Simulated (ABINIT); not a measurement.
**Single-point calculation of Ti**

Ti (Fm-3m, 1 atom in the cell), computed with Kohn-Sham DFT of a periodic cell, LDA, PseudoDojo NC SR LDA v0.4.1 standard, no spin polarisation (ABINIT 10.8.3).

The structure derives from an entry of the Crystallography Open Database.

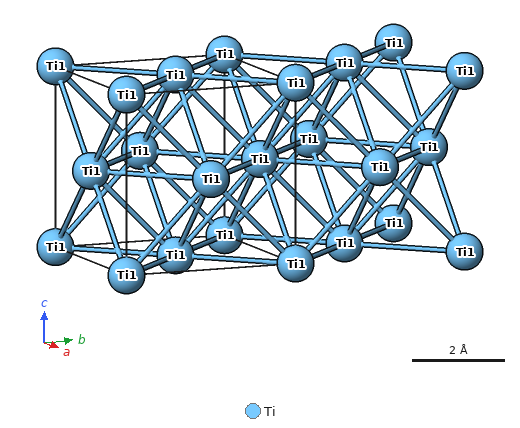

Fig. 1: The structure as given in the input (ball-and-stick view of the cell 4 times as large as that of the calculation, set on its symmetry axes, repeated 1 × 2 × 1, seen slightly off an axis; atoms are numbered from 1 in the order of the input). An atom can appear more than once, as a periodic image. Near neighbours in the periodic cell (some may lie outside the picture): Ti has 12 Ti at 2.83 Å.

Summary:

```csv
quantity,value
outcome,converged
space group (tolerance 0.01 Å),Fm-3m (225)
electrons treated,12
free energy,−1614.8299 eV
Fermi energy,10.601 eV
gap on the k-point mesh,none (metallic)
pressure,−0.01 GPa
largest force (length of the vector),under 0.001 eV/Å
hardware,"4 threads of Arm Neoverse V1, 24 GiB of memory available, shared host"
wall time,3.6 s (CPU time 14 s)
peak memory,0.28 GiB
```

Input file:
```
# Pseudopotentials
pp_dirpath "./"
pseudos "Ti.upf"

# Structure
acell 3*1.0
rprim
     0.0000000000     3.7799427277     3.7799427277
     3.7799427277     0.0000000000     3.7799427277
     3.7799427277     3.7799427277     0.0000000000
ntypat 1
znucl 22
natom 1
typat 1
xred
     0.0000000000     0.0000000000     0.0000000000
chkprim 0
chksymtnons 0
tolsym 1.0e-6

# Plane-wave basis
ecut 42.0

# k points
kptopt 1
ngkpt 8 8 8
nshiftk 1
shiftk 0.0 0.0 0.0

# Exchange and correlation
ixc 7

# Bands and occupations
nband 10
occopt 3
tsmear 0.05 eV

# SCF cycle
nstep 100
tolvrs 1.0e-10

# Output
iomode 3
prtwf 0
prtden 0
prteig 0
prtebands 0
```

Command:
```bash
mpirun --bind-to none -np 4 abinit run.abi > log 2>&1
```

The program's output:
```
.Version 10.8.3 of ABINIT
 Symmetries : space group Fm -3 m (#225); Bravais cF (face-center cubic)
================================================================================
 Values of the parameters that define the memory need of the present run
     intxc =       0    ionmov =       0      iscf =       7    lmnmax =       6
     lnmax =       6     mgfft =      32  mpssoang =       3    mqgrid =    3001
     natom =       1  nloc_mem =       1    nspden =       1   nspinor =       1
    nsppol =       1      nsym =      48    n1xccc =    2501    ntypat =       1
    occopt =       3   xclevel =       1
       mpw =        1424          nfft =       32768          nkpt =          29
================================================================================
================================================================================

--------------------------------------------------------------------------------
------------- Echo of variables that govern the present computation ------------
--------------------------------------------------------------------------------
 -outvars: echo values of preprocessed input variables --------
            acell      1.0000000000E+00  1.0000000000E+00  1.0000000000E+00 Bohr
              amu      4.78800000E+01
          chkprim           0
      chksymtnons           0
             ecut      4.20000000E+01 Hartree
              ixc           7
         kptrlatt        8    0    0      0    8    0      0    0    8
          kptrlen      4.27651702E+01
            natom           1
            nband          10
            ngfft          32      32      32
             nkpt          29
            nstep         100
             nsym          48
           ntypat           1
           occopt           3
           prtden           0
        prtebands           0
           prteig           0
            prtwf           0
            rprim      0.0000000000E+00  3.7799427277E+00  3.7799427277E+00
                       3.7799427277E+00  0.0000000000E+00  3.7799427277E+00
                       3.7799427277E+00  3.7799427277E+00  0.0000000000E+00
          spgroup         225
           tolsym      1.00000000E-06
           tolvrs      1.00000000E-10
           tsmear      1.83746611E-03 Hartree
            typat      1
            znucl       22.00000

================================================================================

 chkinp: Checking input parameters for consistency.

================================================================================
== DATASET  1 ==================================================================

--- !DatasetInfo
iteration_state: {dtset: 1, }
dimensions: {natom: 1, nkpt: 29, mband: 10, nsppol: 1, nspinor: 1, nspden: 1, mpw: 1424, }
cutoff_energies: {ecut:  42.0, pawecutdg:  -1.0, }
electrons: {nelect:   1.20000000E+01, charge:   0.00000000E+00, occopt:   3.00000000E+00, tsmear:   1.83746611E-03, }
meta: {optdriver: 0, ionmov: 0, optcell: 0, iscf: 7, paral_kgb: 0, }
...

 Exchange-correlation functional for the present dataset will be:
  LDA: Perdew-Wang 92 LSD fit to Ceperley-Alder data - ixc=7
  J.P.Perdew and Y.Wang, PRB 45, 13244 (1992)

 Real(R)+Recip(G) space primitive vectors, cartesian coordinates (Bohr,Bohr^-1):
 R(1)=  0.0000000  3.7799427  3.7799427  G(1)= -0.1322771  0.1322771  0.1322771
 R(2)=  3.7799427  0.0000000  3.7799427  G(2)=  0.1322771 -0.1322771  0.1322771
 R(3)=  3.7799427  3.7799427  0.0000000  G(3)=  0.1322771  0.1322771 -0.1322771
 Unit cell volume ucvol=  1.0801539E+02 bohr^3
 Angles (23,13,12)=  6.00000000E+01  6.00000000E+01  6.00000000E+01 degrees

 getcut: wavevector=  0.0000  0.0000  0.0000  ngfft=  32  32  32
         ecut(hartree)=     42.000   => boxcut(ratio)=   2.05192

--- Pseudopotential description ------------------------------------------------
- pspini: atom type   1  psp file is ./Ti.upf
12 -1012 2 -1 1568                            pspcod,pspxc,lmax,lloc,mmax
     nproj     2     2     2

   1.78123585E+02                                ecore*ucvol(ha*bohr**3)
--------------------------------------------------------------------------------

================================================================================

--- !BeginCycle
iteration_state: {dtset: 1, }
solver: {iscf: 7, nstep: 100, nline: 4, wfoptalg: 0, }
tolerances: {tolvrs: 1.00E-10, }
...

     iter   Etot(hartree)      deltaE(h)  residm     vres2
 ETOT  1  -59.299596490143    -5.930E+01 2.538E-01 4.823E+01
 ETOT  2  -59.333462185095    -3.387E-02 1.712E-01 4.465E+01
 ETOT  3  -59.343850750212    -1.039E-02 1.173E-02 1.847E-01
 ETOT  4  -59.343900094985    -4.934E-05 5.250E-03 1.080E-02
 ETOT  5  -59.343902596268    -2.501E-06 3.692E-04 1.156E-04
 ETOT  6  -59.343902625141    -2.887E-08 2.979E-04 8.764E-07
 ETOT  7  -59.343902625375    -2.340E-10 1.314E-04 9.481E-09
 ETOT  8  -59.343902625378    -2.757E-12 1.161E-04 2.245E-11

 At SCF step    8       vres2   =  2.25E-11 < tolvrs=  1.00E-10 =>converged.

 Cartesian components of stress tensor (hartree/bohr^3)
  sigma(1 1)=  2.45503105E-07  sigma(3 2)=  0.00000000E+00
  sigma(2 2)=  2.45503105E-07  sigma(3 1)=  0.00000000E+00
  sigma(3 3)=  2.45503105E-07  sigma(2 1)=  0.00000000E+00

--- !ResultsGS
iteration_state: {dtset: 1, }
comment   : Summary of ground state results
lattice_vectors:
- [  0.0000000,   3.7799427,   3.7799427, ]
- [  3.7799427,   0.0000000,   3.7799427, ]
- [  3.7799427,   3.7799427,   0.0000000, ]
lattice_lengths: [   5.34565,    5.34565,    5.34565, ]
lattice_angles: [ 60.000,  60.000,  60.000, ] # degrees, (23, 13, 12)
lattice_volume:   1.0801539E+02
convergence: {deltae: -2.757E-12, res2:  2.245E-11, residm:  1.161E-04, diffor: null, }
etotal    :  -5.93439026E+01
entropy   :   0.00000000E+00
fermie    :   3.89594417E-01
cartesian_stress_tensor: # hartree/bohr^3
- [  2.45503105E-07,   0.00000000E+00,   0.00000000E+00, ]
- [  0.00000000E+00,   2.45503105E-07,   0.00000000E+00, ]
- [  0.00000000E+00,   0.00000000E+00,   2.45503105E-07, ]
pressure_GPa:  -7.2230E-03
xred      :
- [  0.0000E+00,   0.0000E+00,   0.0000E+00, Ti]
cartesian_forces: # hartree/bohr
- [ -0.00000000E+00,  -0.00000000E+00,  -0.00000000E+00, ]
force_length_stats: {min:   0.00000000E+00, max:   0.00000000E+00, mean:   0.00000000E+00, }
...

 Integrated electronic density in atomic spheres:
 ------------------------------------------------
 Atom  Sphere_radius  Integrated_density
    1        2.00000          9.58154263
================================================================================

 ----iterations are completed or convergence reached----

 Mean square residual over all n,k,spin=   46.737E-08; max=  11.605E-05
 reduced coordinates (array xred) for    1 atoms
       0.000000000000      0.000000000000      0.000000000000
 rms dE/dt=  0.0000E+00; max dE/dt=  0.0000E+00; dE/dt below (all hartree)
    1       0.000000000000      0.000000000000      0.000000000000

 cartesian coordinates (angstrom) at end:
    1      0.00000000000000     0.00000000000000     0.00000000000000

 cartesian forces (hartree/bohr) at end:
    1     -0.00000000000000    -0.00000000000000    -0.00000000000000
 frms,max,avg= 0.0000000E+00 0.0000000E+00   0.000E+00  0.000E+00  0.000E+00 h/b

 cartesian forces (eV/Angstrom) at end:
    1     -0.00000000000000    -0.00000000000000    -0.00000000000000
 frms,max,avg= 0.0000000E+00 0.0000000E+00   0.000E+00  0.000E+00  0.000E+00 e/A
 length scales=  1.000000000000  1.000000000000  1.000000000000 bohr
              =  0.529177210544  0.529177210544  0.529177210544 angstroms
 Fermi (or HOMO) energy (hartree) =   0.38959   Average Vxc (hartree)=  -0.45182
 Eigenvalues (hartree) for nkpt=  29  k points:
 kpt#   1, nband= 10, wtk=  0.00195, kpt=  0.0000  0.0000  0.0000 (reduced coord)
  -1.66816   -0.78844   -0.78844   -0.78844    0.16171    0.42170    0.42170    0.42170
   0.48819    0.48819
      occupation numbers for kpt#   1
   2.00000    2.00000    2.00000    2.00000    2.00000    0.00000    0.00000    0.00000
   0.00000    0.00000
 prteigrs : prtvol=0 or 1, do not print more k-points.

--- !EnergyTerms
iteration_state     : {dtset: 1, }
comment             : Components of total free energy in Hartree
kinetic             :  2.36074294416150E+01
hartree             :  1.15670758681156E+01
xc                  : -8.65903085084628E+00
Ewald energy        : -4.36660146881456E+01
psp_core            :  1.64905740074467E+00
local_psp           : -4.41398920484904E+01
non_local_psp       :  2.97994821058565E-01
internal            : -5.93433800559485E+01
'-kT*entropy'       : -5.22569429505322E-04
total_energy        : -5.93439026253780E+01
total_energy_eV     : -1.61482985568305E+03
band_energy         : -6.82538502046914E+00
...

 Cartesian components of stress tensor (hartree/bohr^3)
  sigma(1 1)=  2.45503105E-07  sigma(3 2)=  0.00000000E+00
  sigma(2 2)=  2.45503105E-07  sigma(3 1)=  0.00000000E+00
  sigma(3 3)=  2.45503105E-07  sigma(2 1)=  0.00000000E+00

-Cartesian components of stress tensor (GPa)         [Pressure= -7.2230E-03 GPa]
- sigma(1 1)=  7.22295071E-03  sigma(3 2)=  0.00000000E+00
- sigma(2 2)=  7.22295071E-03  sigma(3 1)=  0.00000000E+00
- sigma(3 3)=  7.22295071E-03  sigma(2 1)=  0.00000000E+00

== END DATASET(S) ==============================================================
================================================================================

 -outvars: echo values of variables after computation  --------
            acell      1.0000000000E+00  1.0000000000E+00  1.0000000000E+00 Bohr
           etotal     -5.9343902625E+01
            fcart     -0.0000000000E+00 -0.0000000000E+00 -0.0000000000E+00
            rprim      0.0000000000E+00  3.7799427277E+00  3.7799427277E+00
                       3.7799427277E+00  0.0000000000E+00  3.7799427277E+00
                       3.7799427277E+00  3.7799427277E+00  0.0000000000E+00
           strten      2.4550310464E-07  2.4550310464E-07  2.4550310465E-07
                       0.0000000000E+00  0.0000000000E+00  0.0000000000E+00
 Calculation completed.
```
